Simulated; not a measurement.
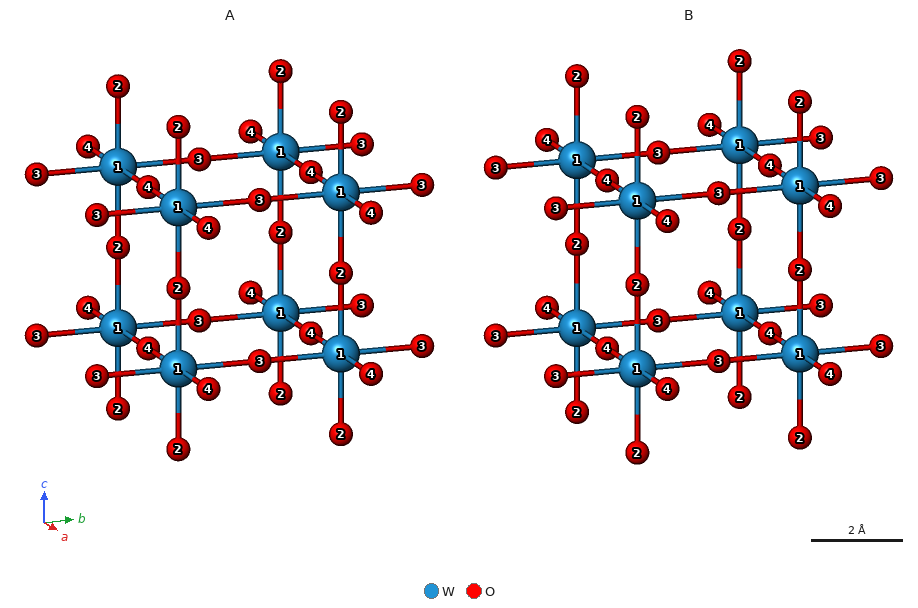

Two geometries of solid WO3 (set up in Pm-3m): one is the relaxed structure, the other was perturbed away from it. Style: ball-and-stick. Shown: the cell of the calculation, slightly off an axis.

Theory: DFT PBE+U, scalar-relativistic, plane waves, PAW. Set-up: plane-wave cutoff 420 eV; k-point mesh 8 × 8 × 8; occupations gaussian; smearing width 0.02 eV; U W 6.2 eV; no spin polarisation.

Question: Which one is perturbed?

Answer: Structure A is the perturbed one. Strain along c alone, −4.0 %, is applied. Symmetry leaves the atoms no freedom, so this is a single point. The energy rises by 49.6 meV per atom. Pressure: 0.0 GPa before, 11.4 GPa after. The principal stresses (compression positive) are 30.4 GPa along c and 2.0 GPa across it. All forces vanish by symmetry. Some distances before and after: O–W 1.914 → 1.837 to 1.914 Å. The space group (tolerance 0.01 Å) goes from Pm-3m (No. 221) to P4/mmm (No. 123).

Cost: of two of the runs behind this (PBE+U single point; inputs of 4 atoms), the shorter needed 4.6 s of wall time and the longer 10 s, on one thread of Arm Neoverse V1. The hosts were shared with other jobs. The program was a development build.
